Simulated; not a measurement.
System: Cs2AgSbCl6.

Input file:

```
crystal:
  lattice:
    - [0.0, 5.332, 5.332]
    - [5.332, 0.0, 5.332]
    - [5.332, 5.332, 0.0]
  atoms:
    - { symbol: Cs, position: [0.25, 0.25, 0.25] }
    - { symbol: Cs, position: [0.75, 0.75, 0.75] }
    - { symbol: Ag, position: [0.5, 0.5, 0.5] }
    - { symbol: Sb, position: [0.0, 0.0, 0.0] }
    - { symbol: Cl, position: [0.75373, 0.24627, 0.24627] }
    - { symbol: Cl, position: [0.24627, 0.75373, 0.24627] }
    - { symbol: Cl, position: [0.24627, 0.75373, 0.75373] }
    - { symbol: Cl, position: [0.75373, 0.24627, 0.75373] }
    - { symbol: Cl, position: [0.24627, 0.24627, 0.75373] }
    - { symbol: Cl, position: [0.75373, 0.75373, 0.24627] }
basis:
  ecutwfc: 500
kpoints:
  mp_grid: { grid: [6, 6, 6] }
hamiltonian:
  xc: r2scan
scf:
  occupations: { method: gaussian, width: 0.02 }
output:
  forces: true
  stress: true
  eigenvalues: true
  write_density: true
  write_potential: true
  elf: true
  volumetric_format: npy
relax:
  adjacent_minimum: "off"
  f_tol: 0.005
  max_steps: 80
  cell: { stress_tol: 0.05 }
```

Run with:

```sh
dft run input.yaml --threads 8 --pin off --max-ram 22528MiB --backend cpu --events-out ev --progress --plain --runs-dir out
```

Below, planes, directions and counts refer to the conventional cell (a = 10.71 Å, b = 10.71 Å, c = 10.71 Å, α = 90.00°, β = 90.00°, γ = 90.00°).

The fields are those of the run's last geometry, not of the input's.

Space group Fm-3m.

All numbers below come from DFT r2SCAN, scalar-relativistic, plane waves, PAW.

### What can the converged valence pseudo-density and electron localisation function tell about the bonding?

Sb–Cl (2.65 Å): ρ at the midpoint is about 0.36 e/Å³; the ELF peaks at about 0.85 in the valence shell of Cl, 0.8 Å from its nucleus, and drops to about 0.30 between the two atoms.
Ag–Cl (2.70 Å): the density is about 0.25 e/Å³ at the midpoint; the ELF peaks at about 0.85 in the valence shell of Cl, 0.7 Å from its nucleus, and drops to about 0.10 between the two atoms; no localised pair shows between them.
Cs–Cl (3.79 Å): ρ at the midpoint is about 0.04 e/Å³; the ELF is about 0 at the midpoint (an ionic contact with no shared pair).

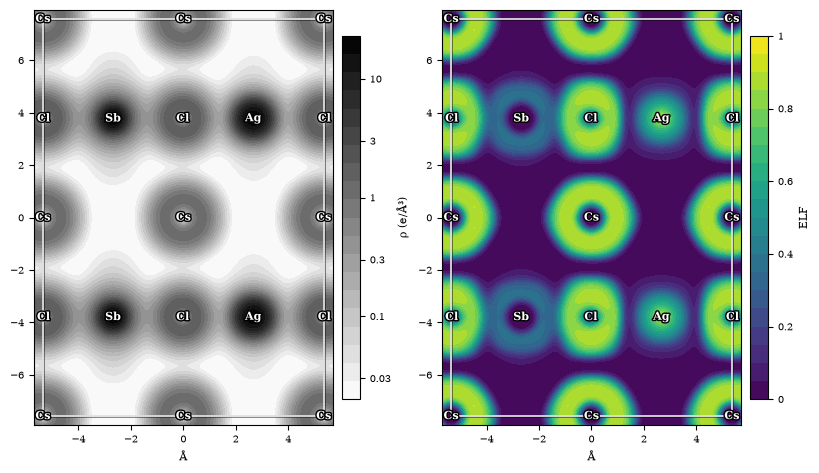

Computed valence pseudo-density and electron localisation function on the (011) plane of the conventional cell, in this order. 

Core electrons are frozen (PAW), and the valence fields are smoothed inside the atomic spheres.

Timing: the r2SCAN cell relaxation behind this (10 atoms in its input) took 21 s on 8 threads of AMD EPYC 9R45 (Zen 5), with a peak memory of 2.4 GiB. The host was shared, and the program was a development build.
